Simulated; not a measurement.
**Two runs on HfC**

System: HfC (R-3m, 2 atoms in the cell).
Method of the first run: DFT, PBEsol, all-electron LAPW, scalar-relativistic, no spin polarisation.

The structure derives from an entry of the Crystallography Open Database. Text and figures count atoms from 1; the logs count them from 0 in places.

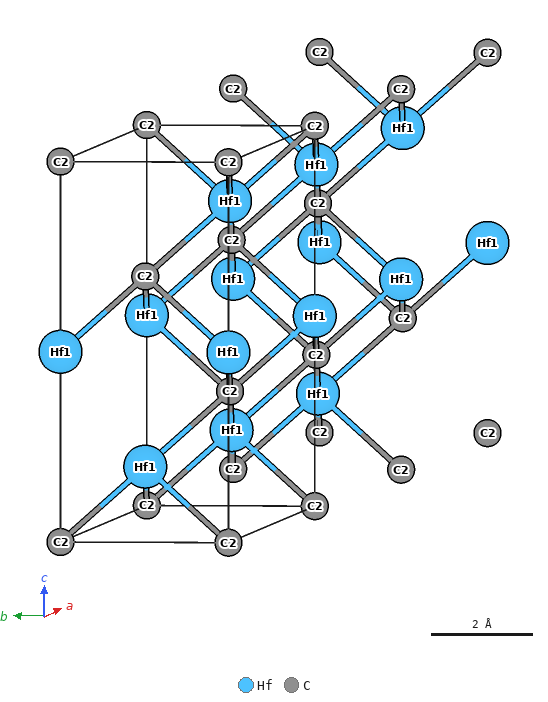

Fig. 1: The input geometry (ball-and-stick view of the cell 3 times as large as that of the calculation, set on its symmetry axes, repeated 3 × 1 × 1, seen at an oblique angle; atoms are numbered from 1 in the order of the input). Near neighbours in the crystal (not all of them lie inside the picture): Hf has 6 C at 2.33 Å; C has 6 Hf at 2.33 Å.

## Input file, the first run
```yaml
crystal:
  lattice:
    - [-0.06975, 2.290125, 2.290125]
    - [2.290125, -0.06975, 2.290125]
    - [2.290125, 2.290125, -0.06975]
  atoms:
    - { symbol: Hf, position: [0.5, 0.5, 0.5] }
    - { symbol: C, position: [0.0, 0.0, 0.0] }
kpoints:
  mp_grid: { grid: [15, 15, 15] }
  band_path:
    path:
      - [0.0, 0.0, 0.0]
      - [0.5, 0.5, 0.5]
      - [0.2579113083, 0.5, 0.7420886917]
      - [-0.2579113083, 0.2579113083, 0.5]
      - [0.0, 0.0, 0.5]
      - [0.0, 0.0, 0.0]
      - [-0.3789556542, 0.0, 0.3789556542]
      - [0.0, 0.3789556542, 0.6210443458]
      - [0.0, 0.5, 0.5]
    npoints: 5
scf:
  occupations: { method: fermi_dirac, width: 0.05 }
hamiltonian:
  xc: pbesol
  pseudopotentials: { kind: all_electron, lapw: { basis_error: 0.001 } }
output:
  forces: true
  stress: true
  eigenvalues: true
```

Command:
```bash
dft run input.yaml --threads 1 --pin off --max-ram 3072MiB --backend cpu --events-out ev --progress --plain --runs-dir out
```

Hardware: 1 thread of Arm Neoverse V1, 24 GiB of memory available, shared host.

## Output, shortened to warnings, some set-up lines, iterations and results (the first run)
```
Basis set: ecut = 302.30424601588106 eV, 307 PW (Γ), exchange–correlation at level 2
Symmetry: 12 space group operations
k-points: 344 of 3375
Initial density: superposition of atomic densities (chi_scale 0.1, normalization cell, long waves kept (reshape's long-wave potential 0.00 eV rms))
[...]
SCF iter   1: F=—  HF=-411163.365185 eV  |F-HF|=—  |Δ(HF+E_count)|=         —  Δρ=1.24e-1  dr2=5.52e0  ethr=1.15e-2  ⟨swp⟩=2.0  Hψ=59517  notcnv=0
SCF iter   2: F=—  HF=-411161.558853 eV  |F-HF|=—  |Δ(HF+E_count)|=    1.81e0  Δρ=2.87e-2  dr2=2.49e-1  ethr=5.19e-4  ⟨swp⟩=2.0  Hψ=50838  notcnv=0
SCF iter   3: F=—  HF=-411161.536815 eV  |F-HF|=—  |Δ(HF+E_count)|=         —  Δρ=2.73e-2  dr2=2.71e-1  ethr=5.19e-4  ⟨swp⟩=2.0  Hψ=31007  notcnv=0
SCF iter   4: F=—  HF=-411161.537250 eV  |F-HF|=—  |Δ(HF+E_count)|=   4.35e-4  Δρ=1.61e-2  dr2=9.68e-2  ethr=5.19e-4  ⟨swp⟩=2.0  Hψ=27883  notcnv=0
SCF iter   5: F=—  HF=-411161.492359 eV  |F-HF|=—  |Δ(HF+E_count)|=   4.49e-2  Δρ=3.83e-3  dr2=4.83e-3  ethr=2.02e-4  ⟨swp⟩=2.3  Hψ=30466  notcnv=0
SCF iter   6: F=—  HF=-411161.491168 eV  |F-HF|=—  |Δ(HF+E_count)|=   1.19e-3  Δρ=1.23e-3  dr2=5.47e-4  ethr=1.01e-5  ⟨swp⟩=2.0  Hψ=29948  notcnv=0
SCF iter   7: F=—  HF=-411161.491124 eV  |F-HF|=—  |Δ(HF+E_count)|=   4.45e-5  Δρ=4.76e-4  dr2=7.62e-5  ethr=1.14e-6  ⟨swp⟩=2.0  Hψ=29959  notcnv=0
SCF iter   8: F=—  HF=-411161.491124 eV  |F-HF|=—  |Δ(HF+E_count)|=   6.77e-8  Δρ=1.34e-4  dr2=5.50e-6  ethr=1.59e-7  ⟨swp⟩=2.0  Hψ=29956  notcnv=0
SCF iter   9: F=—  HF=-411161.491122 eV  |F-HF|=—  |Δ(HF+E_count)|=   1.99e-6  Δρ=4.47e-5  dr2=5.90e-7  ethr=1.15e-8  ⟨swp⟩=2.3  Hψ=30305  notcnv=0
SCF iter  10: F=-411161.491122 eV  HF=-411161.491122 eV  |F-HF|=3.47e-8  |Δ(HF+E_count)|=   1.25e-7  Δρ=1.20e-5  dr2=3.97e-8  ethr=1.23e-9  ⟨swp⟩=2.3  Hψ=30291  notcnv=0
SCF 1 converged in 10 iterations: F = -411161.491122 eV  dr2 = 3.97e-8
NSCF: frozen V_eff on 41 k-points
SCF converged after 10 iterations
Free energy (F): -411161.491122 eV
Harris-Foulkes:  -411161.491122 eV  (|F-HF|=3.47e-8)
Internal energy: -411161.488970 eV  (E = F + TS)
E sigma→0 (E₀):  -411161.490046 eV
Entropy (-TS):   -0.002152 eV (-1.076 meV/atom)
Fermi energy:    20.359188 eV
--- Per-component energies (eV) ---
  E_band       = -4277.161002
  E_kinetic    = 457329.545342
  E_xc         = -8434.136415
  E_electrostatic = -860056.897898  (all electrons and nuclei)
  E_smearing   = -0.002152  (= −TS)
  E_closure    = 0.000000  (closes the sum)
  E_atoms      = -411142.005238  (free atoms, spherical and without spin; not in F)
  Σ components = -411161.491122   (vs F -411161.491122, Δ=0.00e0)
  Basis errors (estimates in eV, not in F): energy 3.6e-4 per atom: plane waves 3.2e-4 (1.8e-4 summed), levels above the bands 1.4e-62, relativity 3.1e-8, radial functions 3.9e-5, core shells 1.1e-7; eigenvalues (radial functions only) 4.3e-6; not estimated: angular momenta, meshes, grids; target …
--- Forces (eV/Å), atoms counted from 1 ---
  atom   1  Hf    -0.00000000    -0.00000000     0.00000000
  atom   2  C      0.00000000    -0.00000000     0.00000000
  max |Σ_I F_I| component: 4.60e-31 eV/Å
--- Stress (GPa, compression-positive) ---
       -6.345272       4.786984       4.786984
        4.786984      -6.345272       4.786984
        4.786984       4.786984      -6.345272
  P = ⅓ Tr σ = -6.3453 GPa (-63.453 kbar)
```

For the second run the input was changed thus:
```diff
-    - [-0.06975, 2.290125, 2.290125]
-    - [2.290125, -0.06975, 2.290125]
-    - [2.290125, 2.290125, -0.06975]
+    - [0.0465, 2.34825, 2.34825]
+    - [2.34825, 0.0465, 2.34825]
+    - [2.34825, 2.34825, 0.0465]
-      - [0.2579113083, 0.5, 0.7420886917]
-      - [-0.2579113083, 0.2579113083, 0.5]
+      - [0.2451701269, 0.5, 0.7548298731]
+      - [-0.2451701269, 0.2451701269, 0.5]
-      - [-0.3789556542, 0.0, 0.3789556542]
-      - [0.0, 0.3789556542, 0.6210443458]
+      - [-0.3725850634, 0.0, 0.3725850634]
+      - [0.0, 0.3725850634, 0.6274149366]
```

Predict how the results change.

With the same functional and potentials, the second run lies 9.1 meV per atom lower. The number of SCF iterations is the same.

## Output, shortened to warnings, some set-up lines, iterations and results (the second run)
```
Basis set: ecut = 302.3879141917231 eV, 307 PW (Γ), exchange–correlation at level 2
Symmetry: 12 space group operations
k-points: 344 of 3375
Initial density: superposition of atomic densities (chi_scale 0.1, normalization cell, long waves kept (reshape's long-wave potential 0.00 eV rms))
[...]
SCF iter   1: F=—  HF=-411163.386831 eV  |F-HF|=—  |Δ(HF+E_count)|=         —  Δρ=1.25e-1  dr2=5.52e0  ethr=1.15e-2  ⟨swp⟩=2.0  Hψ=59537  notcnv=0
SCF iter   2: F=—  HF=-411161.577013 eV  |F-HF|=—  |Δ(HF+E_count)|=    1.81e0  Δρ=2.88e-2  dr2=2.52e-1  ethr=5.25e-4  ⟨swp⟩=2.0  Hψ=50814  notcnv=0
SCF iter   3: F=—  HF=-411161.555035 eV  |F-HF|=—  |Δ(HF+E_count)|=         —  Δρ=2.73e-2  dr2=2.72e-1  ethr=5.25e-4  ⟨swp⟩=2.0  Hψ=30974  notcnv=0
SCF iter   4: F=—  HF=-411161.555383 eV  |F-HF|=—  |Δ(HF+E_count)|=   3.49e-4  Δρ=1.61e-2  dr2=9.68e-2  ethr=5.25e-4  ⟨swp⟩=2.0  Hψ=27891  notcnv=0
SCF iter   5: F=—  HF=-411161.510530 eV  |F-HF|=—  |Δ(HF+E_count)|=   4.49e-2  Δρ=3.80e-3  dr2=4.70e-3  ethr=2.02e-4  ⟨swp⟩=2.3  Hψ=30465  notcnv=0
SCF iter   6: F=—  HF=-411161.509361 eV  |F-HF|=—  |Δ(HF+E_count)|=   1.17e-3  Δρ=1.25e-3  dr2=5.70e-4  ethr=9.79e-6  ⟨swp⟩=2.0  Hψ=29929  notcnv=0
SCF iter   7: F=—  HF=-411161.509313 eV  |F-HF|=—  |Δ(HF+E_count)|=   4.86e-5  Δρ=4.74e-4  dr2=7.50e-5  ethr=1.19e-6  ⟨swp⟩=2.0  Hψ=29943  notcnv=0
SCF iter   8: F=—  HF=-411161.509313 eV  |F-HF|=—  |Δ(HF+E_count)|=   8.64e-8  Δρ=1.33e-4  dr2=5.35e-6  ethr=1.56e-7  ⟨swp⟩=2.0  Hψ=29941  notcnv=0
SCF iter   9: F=—  HF=-411161.509311 eV  |F-HF|=—  |Δ(HF+E_count)|=   1.91e-6  Δρ=4.48e-5  dr2=5.96e-7  ethr=1.11e-8  ⟨swp⟩=2.3  Hψ=30300  notcnv=0
SCF iter  10: F=-411161.509311 eV  HF=-411161.509311 eV  |F-HF|=3.57e-8  |Δ(HF+E_count)|=   1.25e-7  Δρ=1.20e-5  dr2=4.01e-8  ethr=1.24e-9  ⟨swp⟩=2.3  Hψ=30285  notcnv=0
SCF 1 converged in 10 iterations: F = -411161.509311 eV  dr2 = 4.01e-8
NSCF: frozen V_eff on 41 k-points
SCF converged after 10 iterations
Free energy (F): -411161.509311 eV
Harris-Foulkes:  -411161.509311 eV  (|F-HF|=3.57e-8)
Internal energy: -411161.506652 eV  (E = F + TS)
E sigma→0 (E₀):  -411161.507981 eV
Entropy (-TS):   -0.002659 eV (-1.329 meV/atom)
Fermi energy:    20.330910 eV
--- Per-component energies (eV) ---
  E_band       = -4277.585588
  E_kinetic    = 457329.521287
  E_xc         = -8434.134417
  E_electrostatic = -860056.893522  (all electrons and nuclei)
  E_smearing   = -0.002659  (= −TS)
  E_closure    = 0.000000  (closes the sum)
  E_atoms      = -411142.005238  (free atoms, spherical and without spin; not in F)
  Σ components = -411161.509311   (vs F -411161.509311, Δ=0.00e0)
  Basis errors (estimates in eV, not in F): energy 3.6e-4 per atom: plane waves 3.2e-4 (1.8e-4 summed), levels above the bands 1.8e-62, relativity 3.2e-8, radial functions 3.9e-5, core shells 1.1e-7; eigenvalues (radial functions only) 3.9e-6; not estimated: angular momenta, meshes, grids; target …
--- Forces (eV/Å), atoms counted from 1 ---
  atom   1  Hf     0.00000000     0.00000000     0.00000000
  atom   2  C     -0.00000000    -0.00000000     0.00000000
  max |Σ_I F_I| component: 5.26e-31 eV/Å
--- Stress (GPa, compression-positive) ---
       -6.432177      -3.432286      -3.432286
       -3.432286      -6.432177      -3.432286
       -3.432286      -3.432286      -6.432177
  P = ⅓ Tr σ = -6.4322 GPa (-64.322 kbar)
```

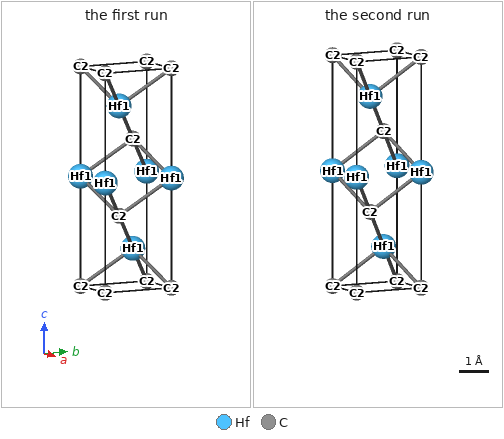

Fig. 2: The two input geometries at one scale (ball-and-stick view of the cell 3 times as large as that of the calculation, set on its symmetry axes, seen at an oblique angle). No atom moves by more than 0.005 Å relative to the cell. The drawn cell changes at constant volume: a = b 3.337 → 3.255 Å (−2.5 %), c 7.812 → 8.215 Å (+5.2 %).

## The two runs side by side

| quantity | the first run | the second run |
| --- | --- | --- |
| outcome | converged | converged |
| free energy per atom (eV) | −205580.7456 | −205580.7547 |
| energy per atom, smearing taken to zero (eV) | −205580.7450 | −205580.7540 |
| pressure (GPa) | −6.35 | −6.43 |
| largest force (eV/Å) | 0.000 | 0.000 |
| SCF iterations | 10 | 10 |
| irreducible k-points | 344 | 344 |
| plane waves at Γ | 307 | 307 |
| wall time (shared host) | 93 s | 100 s |

For both runs: Spin–orbit coupling is left out, which matters for Hf. For the first run: The cell is under a tension of 6.3 GPa at this level, so it is not at its volume of zero pressure. For the second run: The cell is under a tension of 6.4 GPa at this level, so it is not at its volume of zero pressure.
